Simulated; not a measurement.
Consider SnS.

```xyz
8
Lattice="5.8000 0.0000 0.0000 0.0000 5.8000 0.0000 0.0000 0.0000 5.8000" Properties=species:S:1:pos:R:3 pbc="T T T"
Sn    2.9000    0.0000    0.0000
Sn    0.0000    2.9000    0.0000
Sn    0.0000    0.0000    2.9000
Sn    2.9000    2.9000    2.9000
S     0.0000    0.0000    0.0000
S     2.9000    2.9000    0.0000
S     2.9000    0.0000    2.9000
S     0.0000    2.9000    2.9000
```

Space group Fm-3m.

Level of theory: Kohn-Sham DFT of a periodic cell, PBE, built-in PAW.

Q: What can the converged valence pseudo-density and electron localisation function tell about the bonding?

A: Sn–S (2.90 Å): ρ is about 0.24 e/Å³ halfway; the ELF peaks at about 0.85 in the valence shell of S, 0.8 Å from its nucleus, and drops to about 0.30 between the two atoms.

Q: Does the calculation give a band gap?

A: It is gapped, with a Kohn–Sham gap of 0.63 eV on the k-point mesh, an upper bound to the gap of this method.

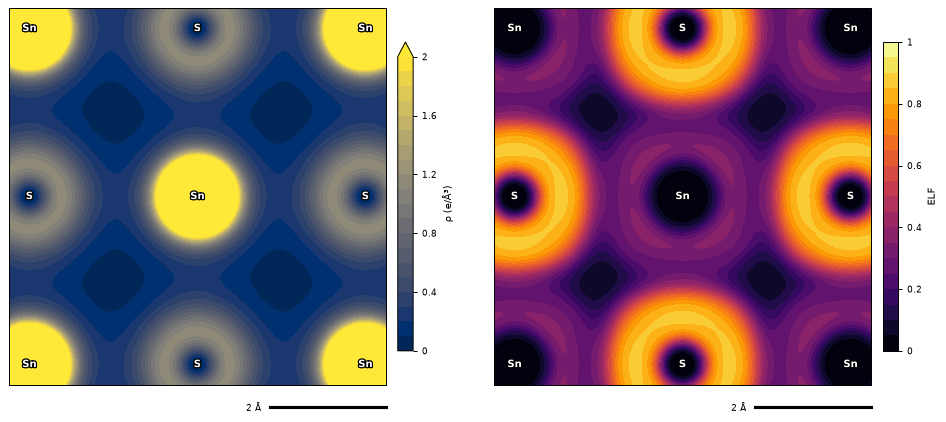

Computed valence pseudo-density and electron localisation function on the (010) plane of the conventional cell, in this order. 

In a PAW calculation such maps are meaningful between the atoms, not at the nuclei.

A run of the PBE single point behind this (2 atoms in its input) needed 2.3 s of wall time on one thread of Intel Xeon at 2.3 GHz, with a peak memory of 0.34 GiB. The command was `dft run input.yaml --threads 1 --pin off --max-ram 3584MiB --backend cpu --events-out ev --progress --plain --runs-dir out`. The host was shared, so the time is rough. The program was a development build.
